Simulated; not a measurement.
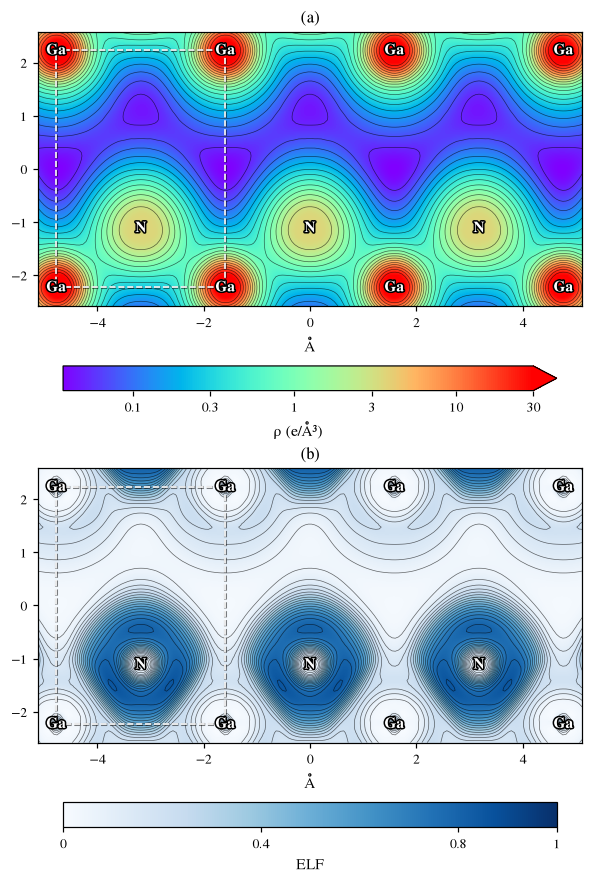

GaN. (a) valence electron density; (b) electron localisation function on the (100) plane of the conventional cell.

Space group I-4m2; a cell that goes back to a database of computed crystals (as listed there, or changed since), not necessarily the ambient phase; started from the database structure prototype, which need not be the ambient phase; changed on purpose from its base cell (uniaxial x strain -0.9%).

The calculation used an electronic-structure code, DFT, r2SCAN, plane waves, PAW.

Core electrons are frozen (PAW), and the valence fields are smoothed inside the atomic spheres.

The calculation's input:

```
crystal:
  lattice:
    - [0.0, 2.248952624, 2.248952624]
    - [2.2296116314, 0.0, 2.248952624]
    - [2.2296116314, 2.248952624, 0.0]
  atoms:
    - { symbol: Ga, position: [0.0, 0.0, 0.0] }
    - { symbol: "N", position: [0.75, 0.75, 0.75] }
kpoints:
  mp_grid: { grid: [10, 10, 10] }
  band_path:
    path:
      - [0.0, 0.0, 0.0]
      - [-0.5, -0.5, 0.0]
      - [-0.375, -0.375, 0.25]
      - [-0.375, 0.0, 0.375]
      - [0.0, 0.0, 0.5]
      - [-0.5, -0.25, 0.25]
    npoints: 1
hamiltonian:
  xc: r2scan
scf:
  occupations: { method: fixed }
  n_extra_bands: 4
output:
  forces: true
  stress: true
  eigenvalues: true
  write_density: true
  write_potential: true
  elf: true
  volumetric_format: npy
```

Run with:

```sh
dft run input.yaml --threads 4 --pin off --max-ram 4608MiB --backend cpu --events-out ev --progress --plain --runs-dir out
```

Below, planes, directions and counts refer to the conventional cell (a = 3.18 Å, b = 3.18 Å, c = 4.46 Å, α = 90.00°, β = 90.00°, γ = 90.00°).

Question: What does the map show?

Answer: The plane passes through Ga and N nuclei. Ga–N (1.94 Å): ρ is about 0.75 e/Å³ halfway; the ELF peaks at about 0.85 in the valence shell of N, 0.7 Å from its nucleus, and is about 0.50 at the midpoint. Between the atoms the lowest density in this plane is 0.04 e/Å³.

Question: Does the calculation give a band gap?

Answer: It is gapped, with a Kohn–Sham gap of 2.2 eV on the k-point mesh (the band edges may lie off the mesh, which would make the gap smaller).

Run time: the r2SCAN single point behind this (2 atoms in its input) needed 2 s of wall time on 4 threads of Arm Neoverse V2, with a peak memory of 0.4 GiB. The host was shared with other jobs. The program was a development build.
